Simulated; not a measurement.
# Single-point calculation of Al$_{9}$O (part 2 of 2)

Al$_{9}$O (slab, 10 atoms in the cell); DFT PBE, scalar-relativistic, plane waves, PAW, PAW set soft_1, spin-polarised; cutoff 420 eV, 9×9×1 k-mesh, Gaussian smearing of 0.1 eV, collinear spins. The structure derives from a Materials Project entry.

```
WARN: the starting moments were not kept: the SCF closed with an absolute magnetisation of 1.4e-5 μB, where they sum to 2 μB in size (1 site). That is at most 0.1 of that sum. Measured as dr2_m measures the in/out step, that magnetisation stands 2.7e-11 eV from none, at or under the dr2_threshold of 1.0e-7 eV: it is no larger than a step whose dr2_m would equal this threshold. The system may hold no moment; this SCF shows only that its start led to no more than that. To try another start: raise the starting moments (crystal.atoms[].spin, magnetization.per_species, magnetization.initial_magnetization, or on a non-collinear deck that types none of these the spinor_matrix: blocks that start its atoms; where the total moment is fixed, keep their sum and leave initial_magnetization as it is; typed ones take the place of any that the run laid by itself, positive ones on a crystal's lanthanoids without a Hubbard term where scf.initial_density.shell_occupations: [] is typed) or, if the notice of its spin-set hold's release reads "site moments contracting" or "site moments show no strong build", lengthen the hold (scf.mixing.spin_hold: { on: { confirm: 4 } }). Each may lead to a state that holds a moment. A second SCF, from the converged charge density, with the starting moments and any scf.initial_density.shell_occupations laid on it anew, would have followed, and was not run: the deck does not ask for one (magnetization.retry_lost_moments is false, the default). To let it run, set magnetization.retry_lost_moments: true and run the deck again, where that key's refused combinations let it; where memory then withholds it, that run's warning says so.
SCF converged after 22 iterations
Magnetization: 0.0000 μB (16.5000 up, 16.5000 down)
Absolute magnetization: 0.0000 μB (∫|ρ↑−ρ↓|, with the PAW one-centre terms)
Spin contamination: 0.0000 ħ² per cell (⟨S²⟩ above its minimum at these occupations)
Per-site moments (μB) at R_I (Å): [(1.3290240459360442e-6, 1.1770865515587725), (8.909535422700041e-7, 1.1770865515587725), (1.0350516996753214e-6, 1.1770865515587725), (3.04086570602523e-7, 1.1754470108607047), (3.9568310316333467e-7, 1.1750733951674879), (3.6155459275479915e-7, 1.1750733951674879), (9.883036965537412e-8, 1.1770865515587725), (4.100471488425572e-7, 1.1770865515587725), (-1.2903492613953424e-7, 0.7879368278362422), (3.3920107258023767e-6, 0.7879368278362422)]
Free energy (F): -5404.328207 eV
Harris-Foulkes:  -5404.328207 eV  (|F-HF|=1.71e-10)
Internal energy: -5404.300710 eV  (E = F + TS)
E sigma→0 (E₀):  -5404.314459 eV
Entropy (-TS):   -0.027497 eV (-2.750 meV/atom)
Fermi energy:    2.287232 eV
Dipole field:    D = -0.129013 V/Å  (p = -0.179794 e·Å, saw-weighted, corrected)
Work function:   Φ+ = 8.6932 eV   Φ− = 4.0796 eV
Levels:          The Fermi level and band energies are counted from a zero that moves with the ramp; work functions are not
--- Per-component energies (eV) ---
  E_band       = -82.564428
  E_kinetic    = 366.964460
  E_local      = -10243.684401  (includes V_loc(G=0)·N_el)
  E_nonlocal   = 141.249083
  E_hartree    = 5035.887110
  E_xc         = -409.035821
  E_vxc        = -351.502350  (∫ρ·V_xc dr)
  E_paw        = -4385.842565  (= ΣΔE_a)
  E_vpaw       = -72.930936  (= ΣTr[D̂ρ^β])
  E_aug_tail   = 0.000710  (compensation charges beyond the density's cutoff)
  E_efield     = 0.011598  (sawtooth field / dipole correction)
  E_vefield    = 5.563531  (∫n·V_field dr)
  E_ewald      = 4090.149117
  E_smearing   = -0.027497  (= −TS)
  E_closure    = 0.000000  (closes the sum)
  Σ components = -5404.328207   (vs F -5404.328207, Δ=0.00e0)
--- Forces (eV/Å), atoms counted from 1 ---
  atom   1  Al    -0.00195364     0.00112794    -0.06875271
  atom   2  Al     0.00268792    -0.00155187     0.03936067
  atom   3  Al     0.00100545    -0.00058050    -0.04392733
  atom   4  Al    -0.00306847     0.00177158     0.02135747
  atom   5  Al     0.00327294    -0.00188963     0.01556318
  atom   6  Al    -0.01467435     0.00847224     0.12437115
  atom   7  Al    -0.00035653     0.00020584    -0.17514473
  atom   8  Al     0.09062380    -0.05232168     0.15128494
  atom   9  Al    -0.22712453     0.13113041     4.89860073
  atom  10  O      0.14958761    -0.08636445    -4.96271278
  max |Σ_I F_I| component: 5.92e-7 eV/Å
--- Band table (eV; the first three rows and the last of 50) ---
  k-point 0 ↑: bands = ["-15.2481", "-8.7607", "-8.4892", "-8.1080", "-7.5155", "-6.7775", "-5.9372", "-4.9406", "-3.8348", "-2.5983", "-1.4195", "-0.1278", "1.1850", "1.4205", "2.3438", "2.6473", "4.1251", "5.5012", "6.4687", "7.4629", "8.4301", "9.5187", "10.4980", "11.0881", "11.6592", "12.7629", "13.0514", "13.0536"]
  k-point 1 ↑: bands = ["-15.1395", "-8.4624", "-8.1918", "-7.8121", "-7.2214", "-6.4866", "-5.6503", "-4.6581", "-3.5596", "-2.3294", "-1.1768", "0.1065", "0.9107", "1.4378", "2.1653", "2.9101", "4.3996", "5.7791", "6.7531", "7.7400", "8.6769", "9.4176", "9.5250", "9.7951", "10.1123", "10.4928", "10.8181", "11.0602"]
  k-point 2 ↑: bands = ["-14.8502", "-7.5712", "-7.3035", "-6.9285", "-6.3438", "-5.6197", "-4.7975", "-3.8222", "-2.7532", "-1.5592", "-0.5064", "-0.1397", "0.7919", "1.8379", "2.1597", "3.5974", "5.0262", "5.2756", "5.6798", "5.9738", "6.5131", "6.7278", "7.1442", "7.6679", "7.9109", "8.6390", "8.8289", "9.5504"]
  k-point 24 ↓: bands = ["-14.2762", "-4.0651", "-3.8181", "-3.4795", "-2.9675", "-2.4505", "-1.9166", "-1.5161", "-1.4132", "-1.1945", "-0.8996", "-0.4403", "-0.1440", "0.2204", "0.6405", "0.7256", "1.2491", "1.4992", "2.3357", "2.4746", "3.5232", "3.8376", "4.7661", "5.2264", "6.0991", "6.6558", "7.5406", "8.0634"]
--- Löwdin populations: 10 sites ---
  site symbol       q [e]    m [muB]
     0     Al      2.9522     0.0000
     1     Al      2.9372     0.0000
     2     Al      2.9793     0.0000
     3     Al      2.9427     0.0000
     4     Al      2.9692     0.0000
     5     Al      2.9443     0.0000
     6     Al      2.9763     0.0000
     7     Al      2.9974     0.0000
     8     Al      2.2691    -0.0000
     9      O      6.5665     0.0000
  spilling = 0.014111 (of n_electrons = 33.000000)
```

File populations.tsv:
```
# site	symbol	l	j	q_up	q_dn
# orbitals = lowdin
# n_electrons = 33.000000
# spilling = 0.014111
0	Al	0_3S	-	0.505818	0.505817
0	Al	1_3P	-	0.970306	0.970304
1	Al	0_3S	-	0.459615	0.459615
1	Al	1_3P	-	1.008982	1.008981
2	Al	0_3S	-	0.465224	0.465223
2	Al	1_3P	-	1.024442	1.024441
3	Al	0_3S	-	0.465078	0.465077
3	Al	1_3P	-	1.006279	1.006279
4	Al	0_3S	-	0.452451	0.452451
4	Al	1_3P	-	1.032153	1.032152
5	Al	0_3S	-	0.466922	0.466922
5	Al	1_3P	-	1.005235	1.005234
6	Al	0_3S	-	0.463088	0.463088
6	Al	1_3P	-	1.025072	1.025072
7	Al	0_3S	-	0.468781	0.468780
7	Al	1_3P	-	1.029933	1.029932
8	Al	0_3S	-	0.342909	0.342909
8	Al	1_3P	-	0.791638	0.791638
9	O	0_2S	-	0.889497	0.889497
9	O	1_2P	-	2.393749	2.393745
```

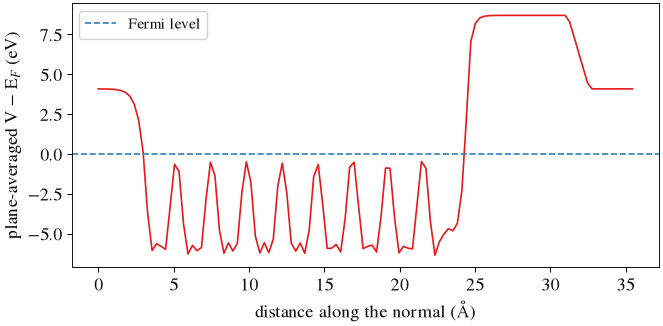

**Figure 1.** Plane average of the electrostatic potential energy of an electron across the cell, from the Fermi level. The vacuum level lies 8.69 eV above the Fermi level on the upper side and 4.08 eV on the lower.

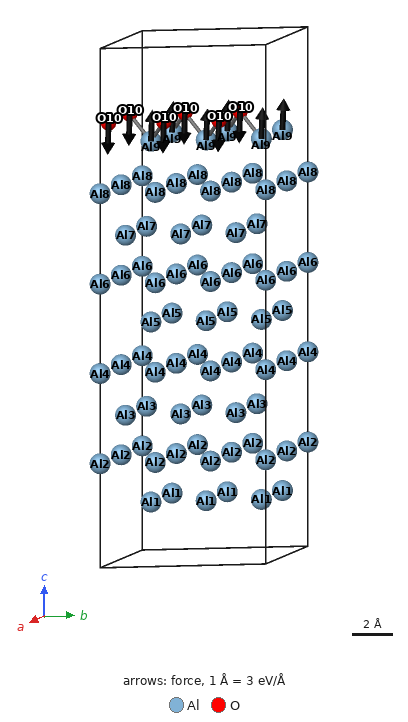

**Figure 2.** Forces on the atoms as black arrows (ball-and-stick view of the 2 × 3 repeat of the cell, with the vacuum cut short, seen slightly off an axis; atoms are numbered from 1 in the order of the input); the smallest are left out. The largest act on O10 (4.97 eV/Å); Al9 (4.91 eV/Å). The geometry is not a stationary point of this energy.

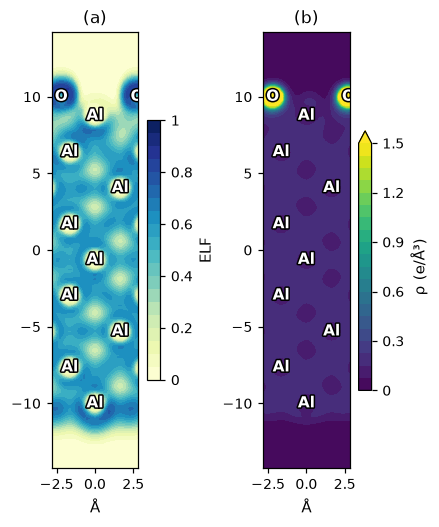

**Figure 3.** (a) ELF; (b) valence electron density on the (110) plane of the calculation cell, a cut from vacuum to vacuum. The density dies away to nearly zero in the vacuum. The fields are those of the smooth PAW valence density.

The run was set up as follows.

Input:
```yaml
crystal:
  lattice:
    - [2.8535431553, 0.0, 0.0]
    - [-1.4267715776, 2.4712408633, 0.0]
    - [0.0, 0.0, 35.7605581613]
  atoms:
    - { symbol: Al, position: [0.3333333333, 0.6666666667, 0.1118550774] }
    - { symbol: Al, position: [0.0, 0.0, 0.1774403133] }
    - { symbol: Al, position: [0.6666666667, 0.3333333333, 0.2430255492] }
    - { symbol: Al, position: [0.0, 0.0, 0.3086107852] }
    - { symbol: Al, position: [0.3333333333, 0.6666666667, 0.3736276285] }
    - { symbol: Al, position: [0.0, 0.0, 0.4386134276] }
    - { symbol: Al, position: [0.6666666667, 0.3333333333, 0.5047341701] }
    - { symbol: Al, position: [0.0, 0.0, 0.5701287275] }
    - { symbol: Al, position: [0.3333333333, 0.6666666667, 0.6364709985] }
    - { symbol: O, position: [0.8888888889, 0.1111111111, 0.6711460725], spin: 2.0 }
basis:
  ecutwfc: 420
kpoints:
  mp_grid: { grid: [9, 9, 1] }
hamiltonian:
  xc: pbe
  pseudopotentials: { kind: paw, paw: { folder: soft_1 } }
scf:
  occupations: { method: gaussian, width: 0.1 }
output:
  forces: true
  eigenvalues: true
  populations: true
  write_density: true
  write_potential: true
  elf: true
  volumetric_format: npy
magnetization:
  spin_polarized: true
efield:
  axis: 3
  dipole_correction: true
  ramp_width: 0.04
```

Launch command:
```bash
dft run input.yaml --threads 1 --pin off --max-ram 3072MiB --backend cpu --events-out ev --progress --plain --runs-dir out
```

Key numbers:

| quantity | value |
| --- | --- |
| outcome | converged |
| electrons treated | 33 |
| free energy | −5404.3282 eV |
| work function, top face | 8.69 eV |
| work function, bottom face | 4.08 eV |
| Fermi energy | 2.287 eV |
| gap on the k-point mesh | none (metallic) |
| net moment of the cell | 0.00 μB |
| integrated absolute moment | 0.00 μB |
| work function (upper face) | 8.69 eV |
| largest force (length of the vector) | 4.966 eV/Å |
| hardware | 1 thread of Arm Neoverse N1, 98 GiB of memory available, shared host |
| wall time | 2.5 min |
| peak memory | 0.57 GiB |

The program warns: starting moments were lost or changed.
